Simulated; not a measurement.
## Single-point calculation of TiMo

System: TiMo (slab, 10 atoms in the cell).
Method: DFT PBE, scalar-relativistic, plane waves, PAW, no spin polarisation.

The structure derives from a Materials Project entry. It belongs to a series of runs on one base structure; here: (0 1 0) slab cut from the bulk. Figures and captions count atoms from 1; the log counts them from 0 in places.

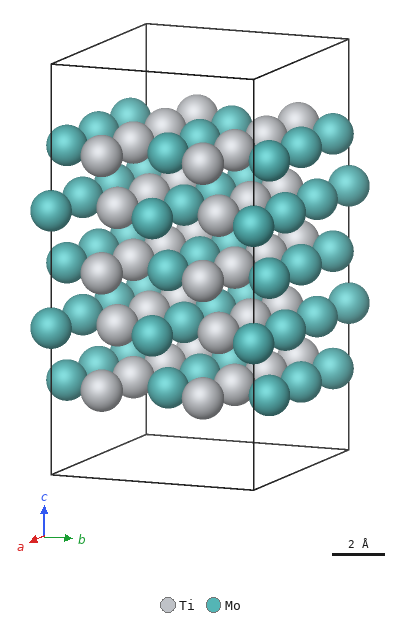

Fig. 1: The input geometry (spheres-only view of the 3 × 2 repeat of the cell, with the vacuum cut short, seen slightly off an axis).

Summary:

```tsv
quantity	value
outcome	converged
electrons treated	130
free energy	−37275.3495 eV
work function, top face	4.56 eV
work function, bottom face	4.56 eV
Fermi energy	6.024 eV
gap on the k-point mesh	none (metallic)
work function (upper face)	4.56 eV
largest force (length of the vector)	0.912 eV/Å
hardware	1 thread of an x86-64 CPU, shared host
wall time	82 s
peak memory	0.9 GiB
```

Notes:

Warnings of the run: the exchange-correlation potential is rough where the density is thin.

Input file:
```yaml
crystal:
  lattice:
    - [3.1840810961, 0.0, 0.0]
    - [0.0, 4.2990091282, 0.0]
    - [0.0, 0.0, 24.3261304007]
  atoms:
    - { symbol: Ti, position: [0.0, 0.5, 0.3083104413] }
    - { symbol: Mo, position: [0.5, 0.0, 0.3083104413] }
    - { symbol: Ti, position: [0.5, 0.5, 0.4041552207] }
    - { symbol: Mo, position: [0.0, 0.0, 0.4041552207] }
    - { symbol: Ti, position: [0.0, 0.5, 0.5] }
    - { symbol: Mo, position: [0.5, 0.0, 0.5] }
    - { symbol: Ti, position: [0.5, 0.5, 0.5958447793] }
    - { symbol: Mo, position: [0.0, 0.0, 0.5958447793] }
    - { symbol: Ti, position: [0.0, 0.5, 0.6916895587] }
    - { symbol: Mo, position: [0.5, 0.0, 0.6916895587] }
basis:
  ecutwfc: 420
kpoints:
  mp_grid: { grid: [11, 8, 1] }
hamiltonian:
  xc: pbe
scf:
  occupations: { method: gaussian, width: 0.1 }
output:
  forces: true
  stress: true
  eigenvalues: true
  write_density: true
  write_potential: true
  elf: true
  volumetric_format: npy
efield:
  axis: 3
  dipole_correction: true
  ramp_width: 0.04
```

Run as:
```bash
dft run input.yaml --threads 1 --pin off --max-ram 3072MiB --backend cpu --events-out ev --progress --plain --runs-dir out
```

The program's output:
```
Engine: dft, x86_64-unknown-linux-gnu
Pseudopotentials: kind: paw
Pseudopotential: Ti, paw, valence charge 12, recommended cutoff 420 eV (normal), Ti.paw
Pseudopotential: Mo, paw, valence charge 14, recommended cutoff 420 eV (normal), Mo.paw
Functional definition: PBE
  parameter kappa = 0.804
  parameter beta = 0.06672455060314922
  exchange = pbe_x(kappa = kappa, mu = beta*pi^2/3)
  correlation = pbe_c(beta = beta)
Crystal: 10 atoms, lattice volume = 332.986 Å³
Basis set: ecut = 420 eV, 6521 PW (Γ), exchange–correlation on 48×60×360 points (8 copies of the dense FFT grid, shifted against one another)
Bands: 78, of which v1, the nominal top of the filled ones, is band 65 counted from 1 (64 counted from 0)
Symmetry: 4 space group operations
k-points: 30 of 88
Non-local potential: Ti, projectors of the file, l = 0: 3, l = 1: 2, l = 2: 3, l = 3: 1
Non-local potential: Mo, projectors of the file, l = 0: 3, l = 1: 2, l = 2: 2, l = 3: 1
PAW form: soft (Blöchl's): semilocal exchange-correlation on the pseudo side does not see the compensation charge
PAW one-centre angular grid: Ti, 590 points (default); XC on 64 Gauss nodes
PAW one-centre angular grid: Mo, 590 points (default); XC on 64 Gauss nodes
Initial density: superposition of atomic densities (neutral atoms: chi_scale 0, normalization atom), corrected by the library's trained network
Initial wavefunctions: pseudopotential atomic-orbital guess
Functional: x = pbe(κ = 0.804, μ = 0.2195149727645171), c = pbe(β = 0.06672455060314922)
SCF iter   1: F=—  HF=-37275.589687 eV  |F-HF|=—  |Δ(HF+E_count)|=         —  Δρ=1.47e-2  dr2=1.31e1  ethr=1.77e-3  p=0.000 e·Å  D=1.94e-13 V/Å  ΔV_dip=-0.00 eV  dr2_dipole=7.21e-6  V_vac-E_F(+/−)=5.07/5.07 eV  ⟨swp⟩=8.7  Hψ=11136  notcnv=0
efield: sawtooth ramp at fractional position 0.9800 (placed from the atoms, in the widest stretch of the axis that holds none; the zero of the levels goes with the place), width 0.0400; the density the first Hamiltonian is built on has a dipole p = 0.000 e·Å; the dipole correction subtracts the counter field D = 1.94e-13 V/Å, which shifts the + side's vacuum level by -0.00 eV against the − side's; the planar-averaged density in the ramp window peaks in size at 3.0e-5 e/Å³
preconditioner: auto → LDOS  [metal: Δε(μ)=0.005 eV  Ē_g=3.151 eV  σ=0.100 eV  W_gap=0.03  n_scr=66 (ndim 8)  ℏωp=14.4 eV  f_vac=0.456  D(μ)=13.62/eV (n_scr^D=120)  β→1.0]
SCF iter   2: F=—  HF=-37275.370881 eV  |F-HF|=—  |Δ(HF+E_count)|=   2.19e-1  Δρ=4.53e-3  dr2=4.37e-1  ethr=1.77e-3  p=-0.000 e·Å  D=-3.81e-5 V/Å  ΔV_dip=0.00 eV  dr2_dipole=7.23e-6  V_vac-E_F(+/−)=4.48/4.48 eV  ⟨swp⟩=2.9  Hψ=3100  notcnv=0  defer=137
SCF iter   3: F=—  HF=-37275.351382 eV  |F-HF|=—  |Δ(HF+E_count)|=   1.95e-2  Δρ=1.90e-3  dr2=3.99e-2  ethr=3.36e-4  p=-0.000 e·Å  D=-1.25e-5 V/Å  ΔV_dip=0.00 eV  dr2_dipole=1.92e-8  V_vac-E_F(+/−)=4.61/4.61 eV  ⟨swp⟩=2.0  Hψ=2946  notcnv=0  defer=142
SCF iter   4: F=—  HF=-37275.349247 eV  |F-HF|=—  |Δ(HF+E_count)|=   2.14e-3  Δρ=5.71e-4  dr2=3.17e-3  ethr=3.07e-5  p=-0.000 e·Å  D=-8.69e-6 V/Å  ΔV_dip=0.00 eV  dr2_dipole=1.66e-8  V_vac-E_F(+/−)=4.57/4.57 eV  ⟨swp⟩=2.3  Hψ=2784  notcnv=0  defer=142
SCF iter   5: F=—  HF=-37275.349236 eV  |F-HF|=—  |Δ(HF+E_count)|=   1.10e-5  Δρ=2.15e-4  dr2=3.13e-4  ethr=2.44e-6  p=-0.000 e·Å  D=-5.46e-6 V/Å  ΔV_dip=0.00 eV  dr2_dipole=5.99e-9  V_vac-E_F(+/−)=4.57/4.57 eV  ⟨swp⟩=2.7  Hψ=3016  notcnv=0  defer=142
SCF iter   6: F=—  HF=-37275.349263 eV  |F-HF|=—  |Δ(HF+E_count)|=   2.62e-5  Δρ=5.49e-5  dr2=1.48e-5  ethr=2.40e-7  p=-0.000 e·Å  D=-2.97e-6 V/Å  ΔV_dip=0.00 eV  dr2_dipole=6.31e-11  V_vac-E_F(+/−)=4.56/4.56 eV  ⟨swp⟩=2.2  Hψ=2808  notcnv=0  defer=142
SCF iter   7: F=—  HF=-37275.349535 eV  |F-HF|=—  |Δ(HF+E_count)|=   2.73e-4  Δρ=1.96e-5  dr2=2.68e-6  ethr=1.14e-8  p=-0.000 e·Å  D=-1.49e-6 V/Å  ΔV_dip=0.00 eV  dr2_dipole=3.18e-11  V_vac-E_F(+/−)=4.56/4.56 eV  ⟨swp⟩=2.8  Hψ=3220  notcnv=0  defer=136
SCF iter   8: F=—  HF=-37275.349537 eV  |F-HF|=—  |Δ(HF+E_count)|=   1.63e-6  Δρ=9.23e-6  dr2=7.96e-7  ethr=2.06e-9  p=-0.000 e·Å  D=-5.28e-7 V/Å  ΔV_dip=0.00 eV  dr2_dipole=1.03e-11  V_vac-E_F(+/−)=4.56/4.56 eV  ⟨swp⟩=2.3  Hψ=2984  notcnv=0  defer=136
SCF iter   9: F=—  HF=-37275.349537 eV  |F-HF|=—  |Δ(HF+E_count)|=   1.61e-7  Δρ=3.85e-6  dr2=1.12e-7  ethr=6.12e-10  p=-0.000 e·Å  D=-1.63e-7 V/Å  ΔV_dip=0.00 eV  dr2_dipole=5.59e-14  V_vac-E_F(+/−)=4.56/4.56 eV  ⟨swp⟩=2.1  Hψ=2939  notcnv=0  defer=136
SCF iter  10: F=-37275.349537 eV  HF=-37275.349537 eV  |F-HF|=3.22e-9  |Δ(HF+E_count)|=   1.51e-8  Δρ=1.13e-6  dr2=7.55e-9  ethr=7.69e-11  p=-0.000 e·Å  D=-5.07e-8 V/Å  ΔV_dip=0.00 eV  dr2_dipole=1.98e-12  V_vac-E_F(+/−)=4.56/4.56 eV  ⟨swp⟩=24.1  Hψ=18671  notcnv=0
SCF 1 converged in 10 iterations: F = -37275.349537 eV  dr2 = 7.55e-9
  greatest PAW one-centre occupation: 0.999 electrons in one spin orbital (limit 2), on the Ti atom at site 4 (counted from 0), in its partial waves of l = 0
```

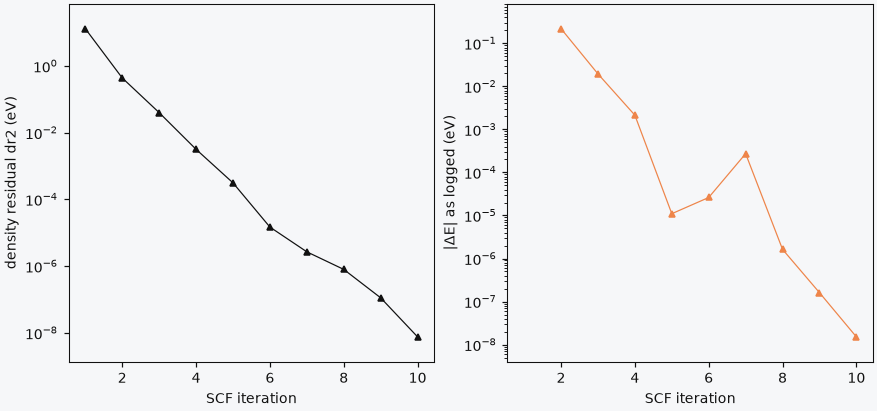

Fig. 2: Convergence of the self-consistent field: density residual dr2 and size of the energy change against the SCF iteration. The residual falls at every step.

```
WARN: The output density's exchange-correlation potential varies sharply where the density is thin. Do not read a vacuum level from v_tot or v_xc, or from such a field of the output density. On a cell that repeats whose density bears no net charge and no dipole along the vacuum's axis use v_es (v_loc + v_h of the components); under efield.dipole_correction with no amplitude use v_es + v_field, which holds any external_charges[].barrier, or the levels of the report's work_function block, which leave it out; under a non-zero efield.amplitude the vacuum is tilted and has no level; on a cell that repeats and bears such a dipole with no correction it is tilted too, and efield.dipole_correction with no amplitude gives each side of its ramp a level where efield: is served; in a cell that repeats whose density bears a net charge (total_charge, or a fill off its count) it is curved and has none; of a slab under crystal.periodic whose density bears no net charge use v_es, which has a level on each side, short of where the two are joined; of another it falls or rises all the way out and has none; of a slab beside external_charges read slab_vacuum_level instead, which it has where they leave it neutral. The grid or the basis barely resolves most such structure, and the values can differ between equally converged runs; as a rule a tighter scf.convergence.dr2_threshold does not remove it. Where the density itself ripples (under the LDA too) a higher basis.ecutwfc lessens it. The files hold the spikes' plane waves up to the density's cutoff. Files: v_tot_of_output_density and the like, and their columns of v_z.tsv (output.write_potential); v_xc_of_output_density and the like, and their columns of v_comp_z.tsv (output.write_potential_components). Measured: with its Gaussian average of σ = 0.25 Å subtracted twice, the exchange-correlation potential is over 0.1 eV at 1196 of the grid points where the equally averaged density (valence and model cores) is under 1e-3 e/Å³, and 0.950 eV at the most among them, at an averaged density of 9.5e-8 e/Å³. See output.write_potential in the manual, Limitations
SCF converged after 10 iterations
Free energy (F): -37275.349537 eV
Harris-Foulkes:  -37275.349537 eV  (|F-HF|=3.22e-9)
Internal energy: -37275.280882 eV  (E = F + TS)
E sigma→0 (E₀):  -37275.315210 eV
Entropy (-TS):   -0.068654 eV (-6.865 meV/atom)
Fermi energy:    6.024477 eV
Dipole field:    D = -0.000002 V/Å  (p = -0.000003 e·Å, saw-weighted, corrected)
Work function:   Φ+ = 4.5566 eV   Φ− = 4.5566 eV
Levels:          The Fermi level and band energies are counted from a zero that moves with the ramp; work functions are not
--- Per-component energies (eV) ---
  E_band       = -2487.036919
  E_kinetic    = 3567.883158
  E_local      = -133834.402465  (includes V_loc(G=0)·N_el)
  E_nonlocal   = 761.629618
  E_hartree    = 65173.125739
  E_xc         = -1400.936471
  E_vxc        = -1749.531731  (∫ρ·V_xc dr)
  E_paw        = -21247.197286  (= ΣΔE_a)
  E_vpaw       = -1578.861094  (= ΣTr[D̂ρ^β])
  E_aug_tail   = 0.000799  (compensation charges beyond the density's cutoff)
  E_efield     = 0.000000  (sawtooth field / dipole correction)
  E_vefield    = 0.000000  (∫n·V_field dr)
  E_ewald      = 49704.616026
  E_smearing   = -0.068654  (= −TS)
  E_closure    = 0.000000  (closes the sum)
  Σ components = -37275.349537   (vs F -37275.349537, Δ=0.00e0)
--- Forces (eV/Å), atoms counted from 1 ---
  atom   1  Ti     0.00000000     0.00000000    -0.19492026
  atom   2  Mo     0.00000000     0.00000000     0.91216874
  atom   3  Ti     0.00000000     0.00000000    -0.55515486
  atom   4  Mo     0.00000000     0.00000000    -0.02622033
  atom   5  Ti     0.00000000     0.00000000     0.00000054
  atom   6  Mo     0.00000000     0.00000000     0.00000004
  atom   7  Ti     0.00000000     0.00000000     0.55515513
  atom   8  Mo     0.00000000     0.00000000     0.02622131
  atom   9  Ti     0.00000000     0.00000000     0.19491935
  atom  10  Mo     0.00000000     0.00000000    -0.91216903
  max |Σ_I F_I| component: 6.38e-7 eV/Å
--- Stress (GPa, compression-positive) ---
       -2.640030       0.000000       0.000000
        0.000000      -3.198593       0.000000
        0.000000       0.000000      -1.914142
  P = ⅓ Tr σ = -2.5843 GPa (-25.843 kbar)
--- Band table (eV; the first three rows and the last of 30) ---
  k-point 0: bands = ["-54.3485", "-54.3130", "-54.2624", "-54.2271", "-54.2105", "-50.5146", "-50.5145", "-50.2972", "-50.2452", "-50.2144", "-28.8191", "-28.6549", "-28.6148", "-28.5713", "-28.4968", "-28.4503", "-28.4353", "-28.4319", "-28.4133", "-28.3609", "-28.2667", "-28.1981", "-28.1850", "-28.1358", "-28.0268", "-26.9437", "-26.9246", "-26.7311", "-26.6856", "-26.6843", "-26.5671", "-26.5671", "-26.5257", "-26.5173", "-26.4299", "-26.3721", "-26.3643", "-26.3554", "-26.3543", "-26.3450", "0.0119", "0.7562", "1.6773", "2.0631", "2.2150", "2.4369", "2.6811", "2.8413", "2.8421", "2.9124", "3.0687", "3.3430", "4.2988", "4.3958", "4.5124", "4.5311", "4.8779", "5.2612", "5.2670", "5.3137", "5.5012", "5.5740", "5.6285", "5.7855", "5.9366", "6.3336", "6.5173", "6.9401", "7.1552", "7.4337", "7.6688", "7.7746", "7.7776", "7.9760", "8.1969", "8.4761", "8.5866", "8.7661"]
  k-point 1: bands = ["-54.3480", "-54.3125", "-54.2620", "-54.2267", "-54.2102", "-50.5154", "-50.5153", "-50.2981", "-50.2459", "-50.2150", "-28.8168", "-28.6536", "-28.5927", "-28.5509", "-28.4777", "-28.4353", "-28.4306", "-28.4292", "-28.3987", "-28.3561", "-28.2619", "-28.1981", "-28.1804", "-28.1316", "-28.0268", "-26.9461", "-26.9262", "-26.7322", "-26.6923", "-26.6910", "-26.5927", "-26.5924", "-26.5319", "-26.5174", "-26.4356", "-26.3905", "-26.3775", "-26.3768", "-26.3638", "-26.3546", "0.1783", "0.9177", "1.8329", "2.1676", "2.3490", "2.4932", "2.7518", "2.9252", "2.9992", "3.0371", "3.1614", "3.3946", "4.3798", "4.4519", "4.5606", "4.6815", "5.0243", "5.2959", "5.3607", "5.4069", "5.5586", "5.6011", "5.6806", "5.7222", "5.9908", "6.2140", "6.5575", "6.6358", "7.0766", "7.2204", "7.6029", "7.7698", "7.8710", "8.0000", "8.0508", "8.3728", "8.4016", "8.4177"]
  k-point 2: bands = ["-54.3468", "-54.3114", "-54.2610", "-54.2258", "-54.2094", "-50.5173", "-50.5173", "-50.3003", "-50.2477", "-50.2164", "-28.8113", "-28.6502", "-28.5371", "-28.5001", "-28.4298", "-28.4298", "-28.4191", "-28.3901", "-28.3621", "-28.3444", "-28.2501", "-28.1981", "-28.1691", "-28.1213", "-28.0270", "-26.9520", "-26.9301", "-26.7348", "-26.7087", "-26.7073", "-26.6563", "-26.6560", "-26.5469", "-26.5183", "-26.4552", "-26.4496", "-26.4307", "-26.4102", "-26.3907", "-26.3544", "0.6481", "1.3708", "2.2548", "2.4413", "2.6053", "2.6880", "2.9496", "3.0797", "3.2981", "3.4341", "3.4695", "3.6483", "4.3965", "4.6904", "4.8975", "5.1177", "5.3437", "5.4252", "5.4582", "5.4610", "5.5097", "5.7433", "5.8233", "5.9599", "6.0788", "6.1357", "6.1509", "6.6639", "6.8360", "6.8829", "7.3262", "7.4393", "7.6380", "7.7026", "7.7873", "7.8640", "7.9752", "8.0410"]
  k-point 29: bands = ["-54.2739", "-54.2693", "-54.2564", "-54.2291", "-54.2290", "-50.5022", "-50.5022", "-50.2585", "-50.2381", "-50.2364", "-28.8229", "-28.8147", "-28.6987", "-28.6742", "-28.5629", "-28.5005", "-28.4964", "-28.4729", "-28.4573", "-28.4555", "-28.4147", "-28.2922", "-28.2634", "-28.1570", "-28.1462", "-26.8881", "-26.8857", "-26.7796", "-26.7660", "-26.6758", "-26.6327", "-26.6031", "-26.6031", "-26.5129", "-26.4759", "-26.3906", "-26.3835", "-26.3823", "-26.3810", "-26.3752", "2.4163", "2.4366", "2.5830", "2.6145", "2.8978", "2.9948", "3.2739", "3.3728", "3.4176", "4.0539", "4.2121", "4.2385", "4.2733", "4.3204", "4.3397", "4.3563", "4.6793", "4.7430", "4.8712", "4.8880", "5.2940", "5.8992", "5.9136", "6.1878", "6.5122", "6.6163", "7.0949", "7.2110", "7.6032", "7.8435", "8.4105", "8.6053", "8.6153", "8.6175", "8.6556", "8.6715", "8.6778", "8.6826"]
```

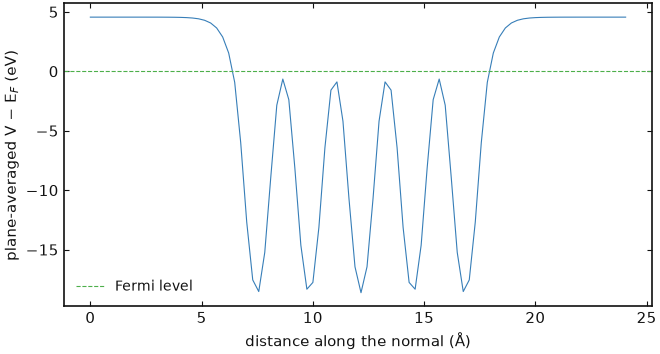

Fig. 3: Plane average of the electrostatic potential energy of an electron across the cell, from the Fermi level. The vacuum level lies 4.56 eV above the Fermi level.

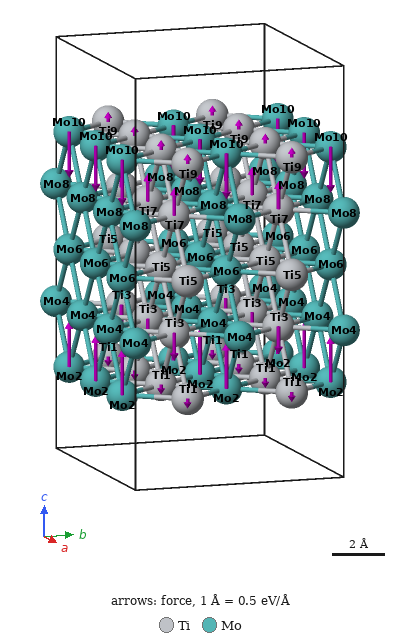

Fig. 4: Forces on the atoms as pink arrows (ball-and-stick view of the 3 × 2 repeat of the cell, with the vacuum cut short, seen slightly off an axis; atoms are numbered from 1 in the order of the input); the smallest are left out. The largest act on Mo2, Mo10 (0.91 eV/Å); Ti3, Ti7 (0.56 eV/Å). The geometry is not a stationary point of this energy.

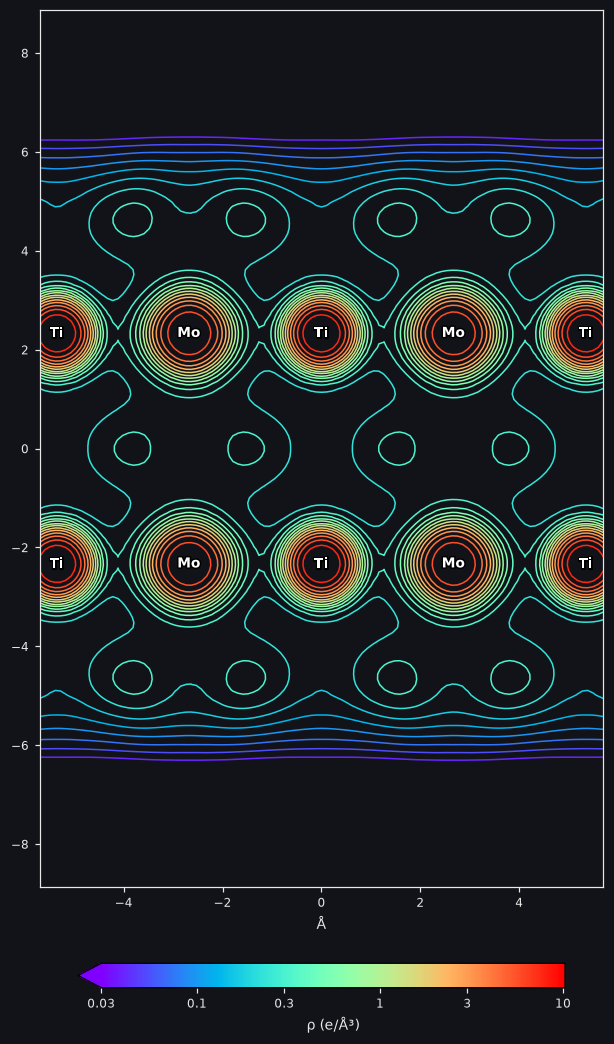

Fig. 5: Valence charge density (pseudo) on the (11̄0) plane of the calculation cell, a cut from vacuum to vacuum. Atoms in the plane: Ti and Mo. Ti–Mo (2.67 Å): ρ is about 0.33 e/Å³ halfway. The density dies away to nearly zero in the vacuum. The plotted fields are those of the smooth pseudo-waves, so they aren't physical inside the PAW spheres.
